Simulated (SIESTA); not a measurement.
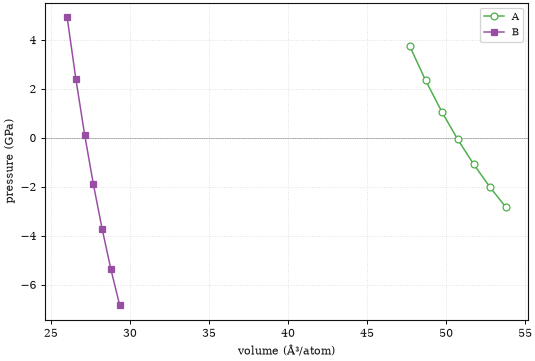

The figure shows the pressure against volume, with one curve for each functional, for MoS₂ (space group P-6m2). The labels are replaced by letters. In alphabetical order the cases are: LDA; PBEsol.

Calculation (SIESTA 5.4.2): DFT in numerical atomic orbitals with pseudopotentials, no spin polarisation; energies at scaled volumes of the given cell, shape and fractions fixed, counted from the fit's minimum, third-order Birch-Murnaghan fit. All runs: no spin polarisation.

occupations Fermi–Dirac; smearing width 0.05 eV; potentials PseudoDojo 0.4 standard, converted to PSML, two zetas on semicore shells.

Q: Which letter stands for which functional?

A: A: PBEsol; B: LDA.

Keep in mind: mulliken charges mean little with such far-reaching orbitals; the atomic fractions, and in a volume scan the shape, are frozen while scaling, which makes layered, chain and framework solids too stiff.

Wall times: PBEsol equation of state (3 atoms), 4.9 min on one thread of Arm Neoverse V2; LDA equation of state (9 atoms), 17 min on one thread of Arm Neoverse V1. Each time covers all that its run computed. The hosts were shared with other jobs, which can slow a run.
